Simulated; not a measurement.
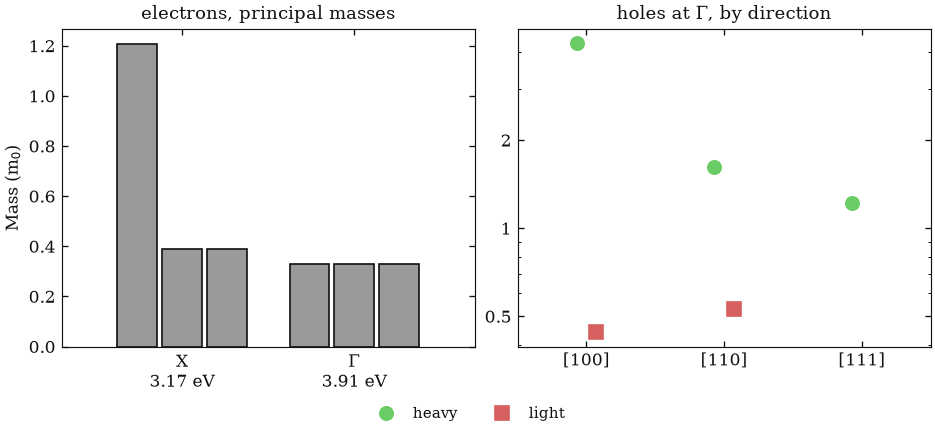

Effective masses at the band extrema of rocksalt SrO, space group Fm-3m, 2 atoms in the primitive cell, in a cell relaxed beforehand (cubic a = 5.123 Å), in units of the free-electron mass, from finite differences of the levels. Left, the three principal masses of each conduction valley, with its energy above the valence top; right, the masses of the bands that meet at the valence top. The light hole along [111] is left out. Each mass comes from the mean inverse mass of a pair of spin states, which spin-orbit coupling splits away from the extremum where the crystal has no centre of inversion.

Level of theory: PBEsol, all-electron LAPW, spin-orbit coupling, no magnetisation, 8×8×8 k mesh, fixed occupations.

Hole masses: heavy 4.28 and light 0.442 along [100], heavy 1.22 along [111].

Question: Estimate the light-hole mass along [111] from the Luttinger form.

Answer: Along [100] the inverse masses are γ1 ∓ 2γ2, so γ1 = 1.25 and γ2 = 0.51. Along [111] they are γ1 ∓ 2γ3 and add up to 2γ1, which gives a light mass of 0.596. The run gives 0.595, and γ3 = 0.22.

Question: What are the masses of the lowest valley?

Answer: It lies at X, 3.17 eV above the valence top, with one mass of 1.21 and two of 0.389. Its 3 equivalent valleys give a density-of-states mass N^(2/3) (m1 m2 m3)^(1/3) = 1.18, and averaged over them a conductivity mass 3/(1/m1 + 1/m2 + 1/m3) = 0.503.

Not shown: a further valence band at Γ, 0.064 eV under the top and another valence maximum at X, 0.048 eV under the top.

```
valley  energy (eV)  valleys     m1     m2     m3
     X         3.17        3   1.21  0.389  0.389
     Γ         3.91        1  0.331  0.331  0.331
```

LDA, GGA and most meta-GGA functionals understate gaps. An understated gap makes light masses too light.

The run behind this (2 atoms in its input) needed 49 s of wall time on one thread of Arm Neoverse V1, with a peak memory of 0.37 GiB. Launch command: `dft run input.yaml --threads 1 --pin off --max-ram 3072MiB --backend cpu --events-out ev --progress --plain --runs-dir out`. The host was shared, and the program was a development build.
